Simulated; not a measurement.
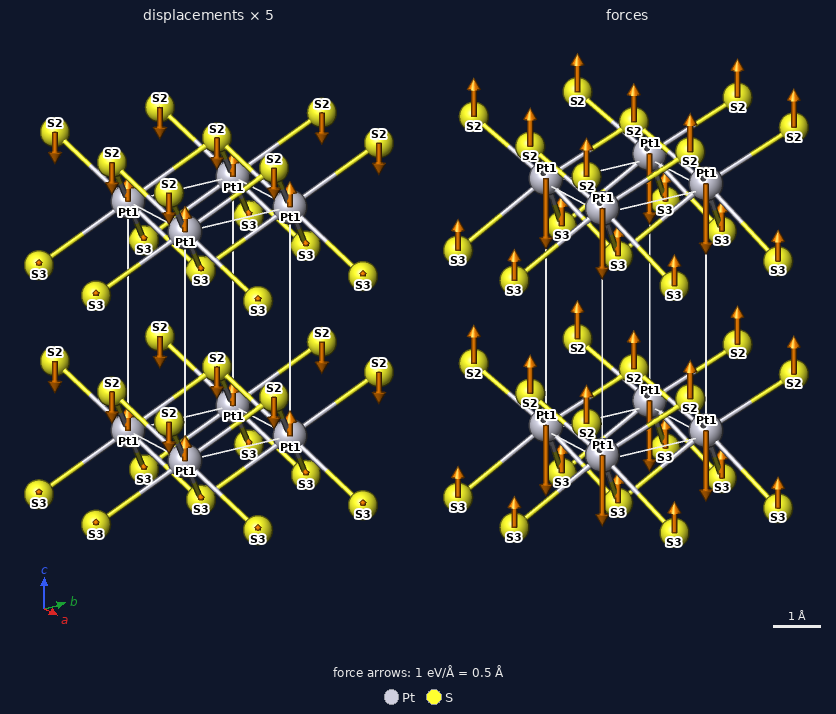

Left: a symmetric starting cell of PtS$_{2}$, with orange arrows for the displacements applied to it (without the part that the change of the cell carries along). Right: the displaced structure with the computed forces. Besides, the cell is strained by +7.8 % along c and −1.2 % across it (volume +5.2 %). Style: ball-and-stick. Shown: the cell of the calculation, slightly off an axis.

The calculation used DFT PBE, scalar-relativistic, plane waves, PAW. Set-up: plane-wave cutoff 420 eV; k-point mesh 12 × 12 × 8; occupations gaussian; smearing width 0.05 eV; no spin polarisation.

**How do the forces relate to the distortion?**

Atoms are displaced by up to 0.14 Å (root mean square over those that move 0.11 Å) relative to the cell: Pt1 0.12 Å along +c, S2 0.14 Å along −c. No relaxation follows. The starting cell wasn't computed here and needn't be at equilibrium, so the pressure needn't be due to the change alone. The pressure is 5.2 GPa (not all of it need come from the change, since the unchanged cell can be under pressure at this level too). The principal stresses (compression positive) are 1.4 GPa along c and 7.1 GPa across it. The largest force is 3.2 eV/Å, on Pt1, along −c. The forces mostly point back along the displacements (cosine −0.80). Near-neighbour distances before and after: Pt–S 2.402 → 2.300 to 2.485 Å. The space group (tolerance 0.01 Å) goes from P-3m1 (No. 164) to P3m1 (No. 156).

Time and hardware: the PBE single point behind this (3 atoms in its input) took 6.9 s of wall time on one thread (processor not recorded). Command: `dft run input.yaml --threads 1 --pin off --max-ram 1331MiB --backend cpu --events-out ev --progress --plain --runs-dir out`. The program was a development build.
